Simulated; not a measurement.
Here is a crystal structure:

```
Hf O
1.0
     3.55802    0.00000    0.00000
     0.00000    3.55802    0.00000
     0.00000    0.00000    5.17186
Hf O
2 4
Direct
  0.50000 0.50000 0.50000
  0.00000 0.00000 0.00000
  0.00000 0.50000 0.69721
  0.50000 0.00000 0.80279
  0.50000 0.00000 0.30279
  0.00000 0.50000 0.19721
```

> What crystal do these data define?

Its composition is HfO$_{2}$. The symmetry is that of P4_2/nmc (No. 137), on a primitive tetragonal lattice. It has 6 atoms to the cell (2 Hf, 4 O). The polyhedra are HfO8 cubes; they share edges. The Hf atoms are each bonded to eight O in a distorted cubic arrangement at 2.05 to 2.37 Å. The coordination shell of O holds four Hf in a distorted tetrahedral arrangement at 2.05 to 2.37 Å. Some metal-metal contacts may not be counted. The bonds build a three-dimensional framework.

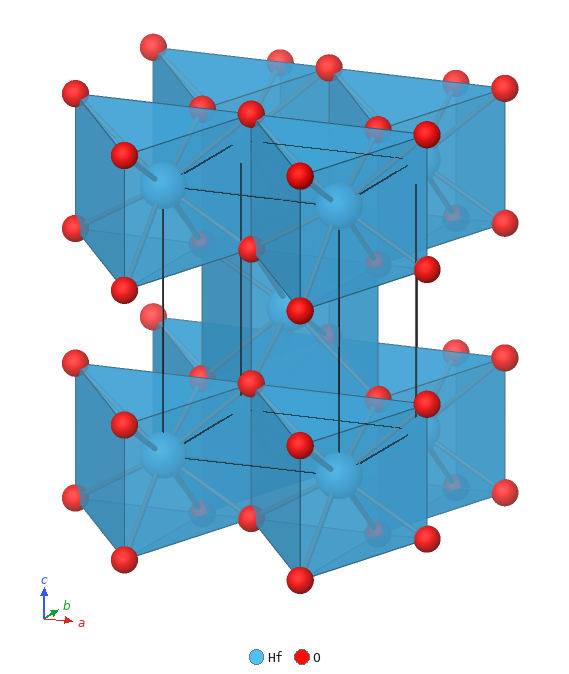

Drawn in the polyhedral manner and seen slightly off an axis. The conventional unit cell is outlined; an atom on or near a face, edge or corner is repeated at each equivalent position. A few atoms beyond the faces are included.

The initial geometry was a structure listed in the Materials Project. Earlier steps of the study may have refined or changed the cell and positions. It went into a calculation with the program.

The run behind this (6 atoms in its input) took 58 s of wall time on one thread of Arm Neoverse V1. Launch command: `dft run input.yaml --threads 1 --pin off --max-ram 3072MiB --backend cpu --events-out ev --progress --plain --runs-dir out`. The host was shared, and the program was a development build.
